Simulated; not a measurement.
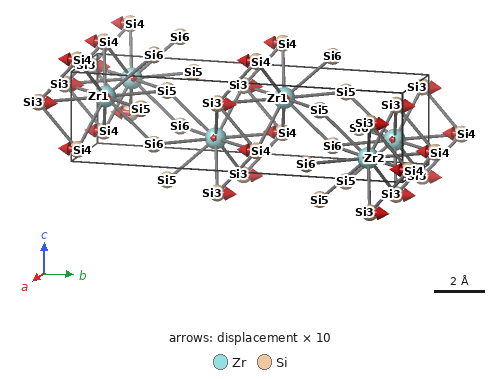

A relaxation of crystalline ZrSi₂ (a generated structure, set up in Cmcm) (coarse preliminary run). The starting structure is drawn; red arrows show the displacements (the part carried along by the change of the cell is left out), magnified 10 times.

A ball-and-stick model of the conventional cell (2 times the calculation's cell), seen slightly off an axis. Lengths and directions refer to the drawn axes.

Case: Ti → Zr on all its sites, cell and atoms relaxed.

Level of theory: DFT PBE, scalar-relativistic, plane waves, PAW.

The input:
```yaml
crystal:
  lattice:
    - [1.8202299294, -6.957805679, 0.0]
    - [1.8202299294, 6.957805679, 0.0]
    - [0.0, 0.0, 3.6729015879]
  atoms:
    - { symbol: Zr, position: [0.896818948, 0.103181052, 0.75] }
    - { symbol: Zr, position: [0.103181052, 0.896818948, 0.25] }
    - { symbol: Si, position: [0.5591475244, 0.4408524756, 0.75] }
    - { symbol: Si, position: [0.4408524756, 0.5591475244, 0.25] }
    - { symbol: Si, position: [0.2498281361, 0.7501718639, 0.75] }
    - { symbol: Si, position: [0.7501718639, 0.2498281361, 0.25] }
basis:
  ecutwfc: 420
kpoints:
  mp_grid: { grid: [6, 6, 6] }
hamiltonian:
  xc: pbe
scf:
  occupations: { method: gaussian, width: 0.1 }
output:
  forces: true
  stress: true
  eigenvalues: true
relax:
  adjacent_minimum: "off"
  f_tol: 0.05
  max_steps: 60
  cell: { stress_tol: 0.5 }
```

Launched with:
```bash
dft run input.yaml --threads 1 --pin off --max-ram 2560MiB --backend cpu --events-out ev --progress --plain --runs-dir out
```

Atoms of which element are displaced furthest, and by how much?

Silicon: up to 0.083 Å, against 0.026 Å for zirconium.

What happened in the run?

The energy falls by 53.5 meV per atom in 3 accepted moves (4 points after the start). Largest force component: 0.34 eV/Å at the start, 0.0073 eV/Å at the end. The pressure goes from 10.50 to −0.02 GPa. The SCF was repeated once at an unchanged geometry on a basis and grid sized afresh for the cell, which shifted the energy by 0.5 meV per atom at most. The largest moves relative to the cell, 0.083 Å, are those of Si3 and Si4. Si4 goes along −b. Largest moves by element: Si 0.083 Å, Zr 0.026 Å. Cell: a 3.640 → 3.722 Å (+2.2 %), b 13.916 → 14.753 Å (+6.0 %), c 3.673 → 3.674 Å (0.0 %). Volume +8.4 %. Among the contacts that change: Zr1–Zr2 3.409 → 3.599 Å, Zr1–Si5 2.738 → 2.836 Å, Zr1–Si3 2.901 → 2.987 Å, Zr1–Si6 2.745 → 2.821 Å. Bond angles that change, for instance: Zr2–Si5–Zr2 84.0° → 81.3°. The space group stays Cmcm (No. 63).

Run time: the PBE cell relaxation behind this (6 atoms in its input) needed 33 s of wall time on one thread of Arm Neoverse V2, with a peak memory of 0.45 GiB. The host was shared, so the time is rough. The program was a development build.
